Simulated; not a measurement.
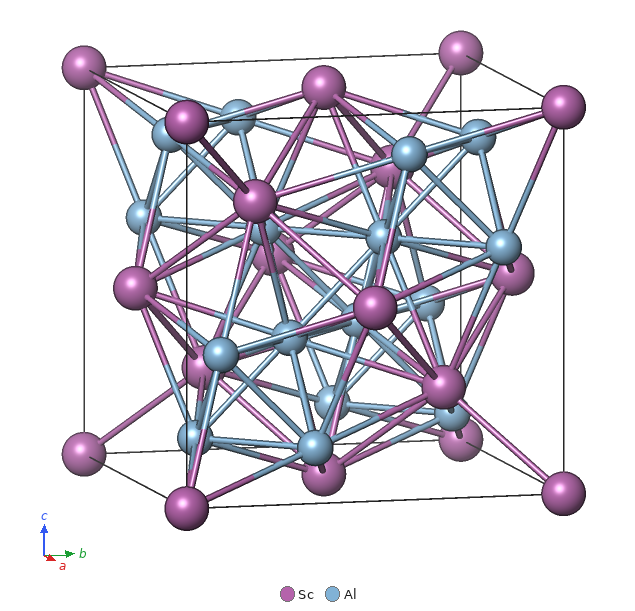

This ball-and-stick model is shown slightly off an axis. One conventional unit cell is outlined, and atoms on its boundary appear in each equivalent place.

The cell is given by a = 7.527 Å, b = 7.527 Å, c = 7.527 Å, α = 90.00°, β = 90.00°, γ = 90.00°.

Bonds shown: Al–Al up to 2.95 Å, Al–Sc up to 3.50 Å, Sc–Sc up to 3.57 Å (cut-off distances).

The composition is ScAl$_{2}$.

Give the crystal system and centring.

Answer. Face-centred cubic.

What does the coordination shell of Al look like?

Answer. Six Sc and six Al (about 3.1 Å to Sc, 2.7 Å to Al).

What is the topology of the bonding, in broad terms?

Answer. The bonds build a three-dimensional framework.

It goes back to a structure listed in the Materials Project. Cell shown after relaxation with DFT PBEsol, scalar-relativistic, plane waves, PAW.

Timing: the PBEsol cell relaxation behind this (6 atoms in its input) took 61 s (wall time) on 2 threads of Intel Xeon 6975P-C (Granite Rapids), with a peak memory of 0.86 GiB. The host was shared with other jobs. The program was a development build.
